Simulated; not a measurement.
Input file:

```
crystal:
  lattice:
    - [3.256, 0.0, 0.0]
    - [0.0, 3.256, 0.0]
    - [0.0, 0.0, 3.256]
  atoms:
    - { symbol: Sc, position: [0.5, 0.5, 0.5] }
    - { symbol: Cu, position: [0.0, 0.0, 0.0] }
basis:
  ecutwfc: 420
  fft_grid_basis: typed
kpoints:
  mp_grid: { grid: [10, 10, 10] }
hamiltonian:
  xc: pbe
  pseudopotentials: { kind: paw }
scf:
  occupations: { method: gaussian, width: 0.05 }
  n_extra_bands: 6
output:
  forces: true
  stress: false
  eigenvalues: true
  bader: false
  write_density: false
  volumetric_format: npy
  band_densities:
    - { e_range: [-0.25, 0.25] }
    - { e_range: [-1.2, 0.0] }
    - { e_range: [0.0, 1.2] }
    - { e_range: [-7.1, -4.72] }
    - { e_range: [-4.72, -2.36] }
  dos:
    e_range: [-30, 8]
    de: 0.02
    method: { smearing: { sigma: 0.03, scheme: gaussian } }
    projected: { site_lists: { Cu: [Cu], Sc: [Sc] } }
checkpoint:
  read: start.run
  write: ck
  compress: false
  write_wavefunctions: false
  write_every: 100000
```

Launched as:

```sh
dft run input.yaml --threads 1 --pin off --max-ram 2560MiB --backend cpu --events-out ev --progress --plain --runs-dir out
```

The picture shows the conventional cell (a = 3.26 Å, b = 3.26 Å, c = 3.26 Å, α = 90.00°, β = 90.00°, γ = 90.00°).

Space group Pm-3m.

The calculation used DFT PBE, scalar-relativistic, plane waves, PAW.

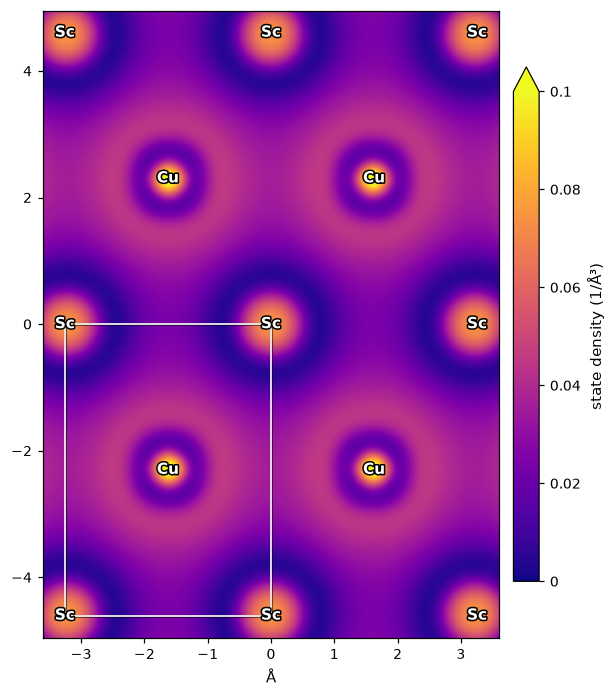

ScCu. Density of the Kohn–Sham states from −7.1 to −4.7 eV about the Fermi level (the lower third of the occupied valence band), scaled to one electron a cell: a map on the (101) plane of the conventional cell.

The plotted fields are those of the smooth pseudo-waves, so they aren't physical inside the PAW spheres.

Q: Describe these states.

A: Projected on a minimal set of atomic orbitals (Löwdin), they are Sc 4s (45 %) and Cu 4s (45 %). In space (atomic cells sized by Bader volumes) the density divides as Cu about 75 % and Sc about 25 %. The two measures disagree here: the projection uses a minimal set of atomic orbitals, while the spatial cells share out diffuse density by volume.

Of two timed runs behind this (inputs of 2 atoms), the shorter took 2.5 s of wall time and the longer 11 s, on one thread of Arm Neoverse V1. The hosts were shared, and the program was a development build.
